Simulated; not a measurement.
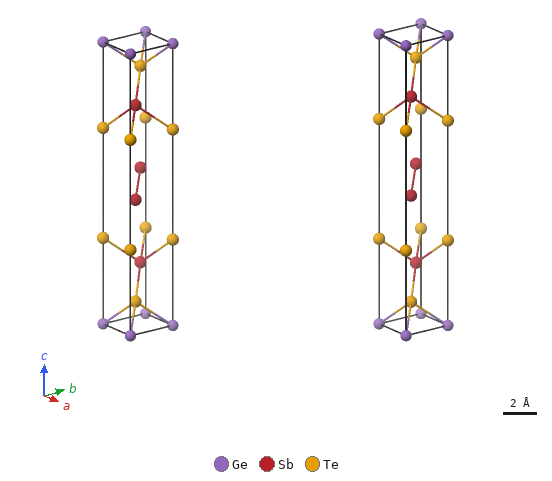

Two geometries of crystalline GeSb4Te4 (set up in P-3m1), drawn at one scale. One is the start of a relaxation, the other its converged end. A ball-and-stick model of the cell of the calculation, seen slightly off an axis.

All numbers below come from an electronic-structure code, DFT PBEsol, scalar-relativistic, plane waves, PAW. (plane-wave cutoff 420 eV; k-point mesh 12 × 12 × 2; occupations gaussian; smearing width 0.1 eV; no spin polarisation; cell relaxed at fixed volume; force threshold 0.01 eV/Å; at most 30 steps)

Question: Which geometry has the lower energy?

Answer: The right one is the relaxed one. Case: volume × 1.10, shape and atoms relaxed. The energy falls by 4.4 meV per atom in 4 accepted moves (5 points after the start). The largest force component goes from 0.22 to 0.0078 eV/Å. Pressure: −3.52 GPa at the start and −2.22 GPa at the end. At 1 point the geometry stayed and the basis and grid were re-selected for the new cell (energy shift of less than 0.05 meV per atom at most each time). The largest moves relative to the cell, 0.21 Å, are those of Te atoms. Largest moves by element: Te 0.21 Å, Sb 0.13 Å. Ge stays in place. The drawn cell changes at constant volume: a = b 4.370 → 4.309 Å (−1.4 %), c 17.832 → 18.342 Å (+2.9 %). Some distances before and after: Sb–Te 3.055 → 3.013 Å, Sb–Sb 2.971 → 2.932 Å, Sb–Te 3.232 → 3.194 Å, Ge–Te 3.038 → 3.001 Å. The space group stays P-3m1 (No. 164).

Limits of the set-up: layers or molecules are held without a dispersion correction, so any spacing between them is unreliable.

Timing: the PBEsol fixed-volume relaxation behind this (9 atoms in its input) took 3.6 min (wall time) on 2 threads of Arm Neoverse V1, with a peak memory of 1.1 GiB. Command: `dft run input.yaml --threads 2 --pin off --max-ram 5120MiB --backend cpu --events-out ev --progress --plain --runs-dir out`. The host was shared, and the program was a development build.
